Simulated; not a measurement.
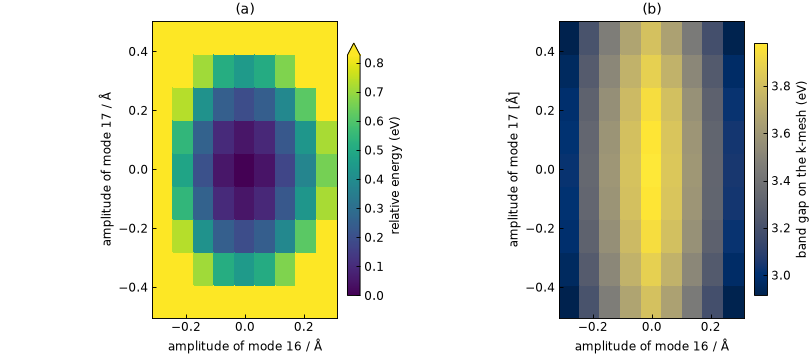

LiNbO3 (R-3, No. 148; 10 atoms in the cell). The energy is mapped over two normal modes frozen in (zone-centre modes of the 10-atom cell of this scan). First axis: amplitude of mode 16 (286 cm⁻¹), largest displacement. Second axis: amplitude of mode 17 (290 cm⁻¹), largest displacement. Nothing is relaxed (the cell and all other modes fixed). The grid has 9 × 9 points; 45 points were computed and 36 follow by symmetry. Points are written as (first, second). All energies are given in eV per cell relative to the lowest grid point. Theory: DFT PBEsol, scalar-relativistic, plane waves, PAW. Settings: cutoff 520 eV, k-mesh 6×6×6, gaussian smearing 0.05 eV, no spin polarisation.

Panel (a) is the energy; panel (b) is the computed band gap on the k-mesh, in eV.

Drawn: one coloured cell a grid point, one colour for all values above the top of the scale.

How does the band gap on the k-mesh vary over the map, and what is it at the lowest grid point?

It runs from 2.91 eV at (−0.279 Å, −0.448 Å) to 3.98 eV at (0.000 Å, 0.000 Å). At the lowest grid point, (0.000 Å, 0.000 Å), it is 3.98 eV.

```
second ↓, first →  −0.279  −0.209  −0.140  −0.070  0.000  0.070  0.140  0.209  0.279
            0.448    2.91    3.21    3.46    3.67   3.81   3.65   3.44   3.19   2.92
            0.336    2.96    3.26    3.51    3.74   3.88   3.74   3.51   3.25   2.98
            0.224    2.99    3.30    3.56    3.78   3.94   3.80   3.57   3.29   3.02
            0.112    3.01    3.32    3.58    3.81   3.97   3.83   3.59   3.31   3.04
            0.000    3.02    3.33    3.59    3.82   3.98   3.84   3.60   3.32   3.04
           −0.112    3.01    3.32    3.58    3.81   3.97   3.83   3.59   3.31   3.04
           −0.224    2.99    3.30    3.56    3.78   3.94   3.80   3.57   3.29   3.02
           −0.336    2.96    3.26    3.51    3.74   3.88   3.74   3.51   3.25   2.98
           −0.448    2.91    3.21    3.46    3.67   3.81   3.65   3.44   3.19   2.92
```

PAW datasets: the set soft_1.

The run behind this (10 atoms in its input) took 20 min of wall time on 4 threads of Arm Neoverse N1. The command was `dft run input.yaml --threads 4 --pin off --max-ram 8192MiB --backend cpu --events-out ev --progress --plain --runs-dir out`. The host was shared, and the program was a development build.
